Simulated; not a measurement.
The input:

```
crystal:
  lattice:
    - [0.0, 2.1898640989, 2.1898640989]
    - [2.1898640989, 0.0, 2.1898640989]
    - [2.1898640989, 2.1898640989, 0.0]
  atoms:
    - { symbol: Si, position: [0.0, 0.0, 0.0] }
    - { symbol: C, position: [0.75, 0.75, 0.75] }
basis:
  ecutwfc: 420
kpoints:
  mp_grid: { grid: [12, 12, 12] }
hamiltonian:
  xc: pbe
scf:
  occupations: { method: gaussian, width: 0.02 }
output:
  eigenvalues: true
  states_by_energy: {}
checkpoint:
  read: start.run
  write: ck
  compress: false
  write_wavefunctions: false
  write_every: 100000
```

Command:
```bash
dft run input.yaml --threads 1 --pin off --max-ram 3072MiB --backend cpu --events-out ev --progress --plain --runs-dir out
```

What does rigid-band transport give for the Seebeck coefficient?

At 300 K and 10¹⁹ cm⁻³ the Seebeck coefficient is 441 μV/K for holes and −251 μV/K for electrons; the larger size for holes shows the larger density-of-states mass of the valence band. At 300 K it goes from 639 to 81 μV/K for holes and from −445 to −22 μV/K for electrons between 10¹⁸ cm⁻³ and 10²¹ cm⁻³, so its size falls as carriers are added. At 10¹⁹ cm⁻³ the hole value goes from 441 to 569 μV/K on heating to 900 K. The largest power factor over τ is for p type at 10²¹ cm⁻³ and 900 K, about 12 × 10¹¹ W m⁻¹ K⁻² s⁻¹.

The bands are interpolated from a finite k mesh, so the values are approximate.

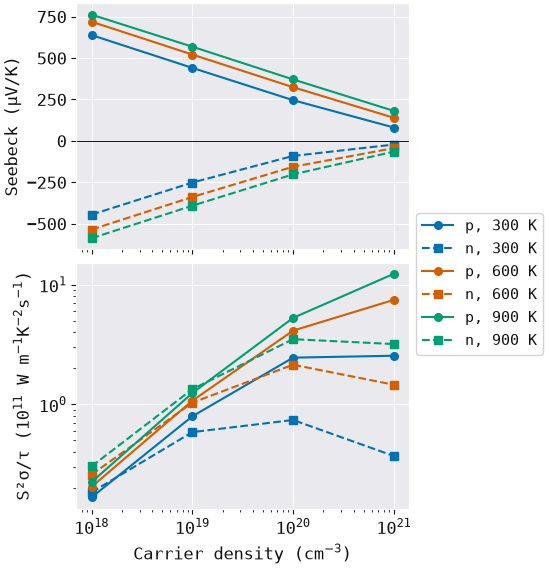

Seebeck coefficient and power factor over the relaxation time against doping (rigid bands, constant relaxation time).

Time and hardware: the run behind this (2 atoms in its input, 2 SCF iterations) took 72 s of wall time on one thread of Intel Xeon Platinum 8488C (Sapphire Rapids), with a peak memory of 0.65 GiB. The host was shared with other jobs. The program was a development build.
